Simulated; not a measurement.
This input was run:

```
crystal:
  lattice:
    - [-3.56553501, 3.75795785, 4.17793071]
    - [3.56553501, -3.75795785, 4.17793071]
    - [3.56553501, 3.75795785, -4.17793071]
  atoms:
    - { symbol: Ba, position: [0.0, 0.0, 0.0] }
    - { symbol: Sn, position: [0.5, 0.5, 0.0] }
    - { symbol: Ag, position: [0.69269, 0.19269, 0.5] }
    - { symbol: Ag, position: [0.30731, 0.80731, 0.5] }
    - { symbol: Se, position: [0.52386, 0.53313, 0.40103] }
    - { symbol: Se, position: [0.1321, 0.12283, 0.59897] }
    - { symbol: Se, position: [0.47614, 0.87717, 0.00927] }
    - { symbol: Se, position: [0.8679, 0.46687, 0.99073] }
  symmetry: { tolerance: 0.0003 }
kpoints:
  mp_grid: { grid: [5, 5, 5], shift: [0, 0, 0] }
  band_path:
    path:
      - [0.0, 0.0, 0.0]
      - [0.5, 0.5, -0.5]
      - [0.43208197, 0.56791803, -0.43208197]
      - [-0.43208197, 0.43208197, 0.43208197]
      - [0.0, 0.0, 0.0]
      - [0.45226529, -0.45226529, 0.45226529]
      - [0.54773471, 0.45226529, -0.45226529]
      - [0.5, 0.5, -0.5]
      - [0.0, 0.0, 0.0]
      - [0.0, 0.5, 0.0]
      - [0.25, 0.25, 0.25]
    npoints: 6
magnetization:
  spin_polarized: false
scf:
  occupations: { method: fermi_dirac, width: 0.023 }
  lower_state_search: "off"
  max_iter: 200
hamiltonian:
  pseudopotentials: { kind: paw }
  xc: r2scan
basis:
  ecutwfc: 500
  fft_grid_basis: typed
output:
  forces: true
  stress: true
  eigenvalues: true
  bader: true
  populations: true
  elf: true
  write_potential: true
  volumetric_format: npy
  dos:
    e_range: [-12, 8]
    de: 0.05
    projected: { site_lists: { Ag: [Ag], Ba: [Ba], Se: [Se], Sn: [Sn] } }
checkpoint:
  read: saved_state
```

What Bader charges does it give?

The Bader charges are Ba +1.51 e, Sn +1.29 e, Ag +0.29 e and Se −0.85 e. Summed over the cell, Ba gives up most (1.5 e) and Se takes most (3.4 e). Se has the largest basins, 32.5 Å³ on average, and Sn the smallest, 19.5 Å³.

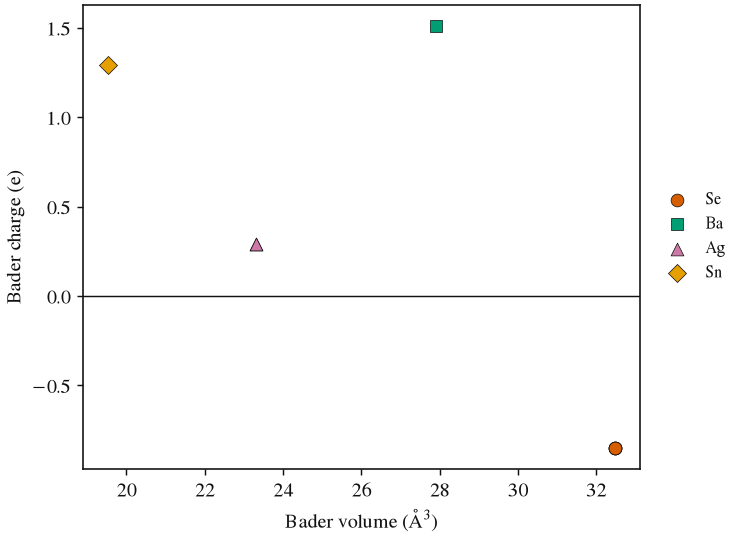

Bader charges of the atoms (positive: electrons lost), against the volumes of their basins.

The picture comes from a calculation with the program.

Timing: the run behind this (8 atoms in its input) took 4 min (wall time) on one thread (processor not recorded). The program was a development build.
